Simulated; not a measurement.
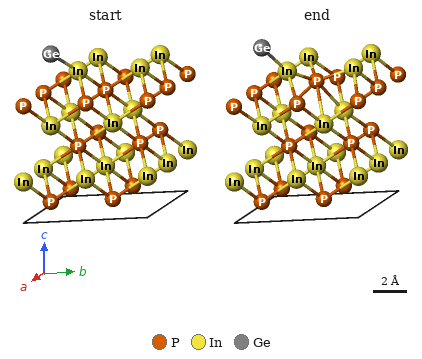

The structure of a slab of composition In₁₂GeP₁₂ (cut from the Fm-3m phase) before (left) and after (right) a constrained relaxation, at one scale.

A ball-and-stick model of the cell of the calculation, outlined in the plane, without the vacuum (origin shifted), seen slightly off an axis.

Case: Ge put at a hollow In-In-In site. The slab is the (1 1 1) face of InP with Ge on it. 12 atoms are held fixed.

Computed with DFT PBE+D3(BJ), scalar-relativistic, plane waves, PAW. Set-up: plane-wave cutoff 420 eV; k-point mesh 6 × 6 × 1; occupations gaussian; smearing width 0.1 eV; no spin polarisation; dipole correction; atoms relaxed in a fixed cell; force threshold 0.03 eV/Å; at most 70 steps.

What changed between the two?

Answer. The atom that moves furthest is a P atom (0.58 Å along the normal (+c)). Largest moves by element: P 0.58 Å, Ge 0.39 Å, In 0.15 Å. The cell stays as it was. Among the contacts that change: In–P 2.721 → 3.135 Å, In–P 2.719 → 2.575 Å, Ge–In 2.625 → 2.732 Å, In–P 2.751 → 2.712 Å. Among the angles between lasting bonds that change: In–P–In 90.7° → 106.6°, P–In–Ge 176.9° → 161.9°, In–Ge–In 94.9° → 82.6°. After 4 accepted moves (5 points after the start) the energy has fallen by 0.637 eV per cell of the calculation. The largest force component left free by the constraints goes from 1.3 to 0.023 eV/Å. 1 step only repeated the SCF at the same geometry.

Limits of the set-up: the periodic images lie only 7.7 Å apart, so the values are limited by the cell's size.

Timing: the PBE+D3(BJ) relaxation behind this (25 atoms in its input) needed 3.4 min of wall time on 4 threads of Intel Xeon Platinum 8259CL (Skylake/Cascade Lake), with a peak memory of 4.1 GiB. The command was `dft run input.yaml --threads 4 --pin off --max-ram 10240MiB --backend cpu --events-out ev --progress --plain --runs-dir out`. The host was shared, so the time is rough. The program was a development build.
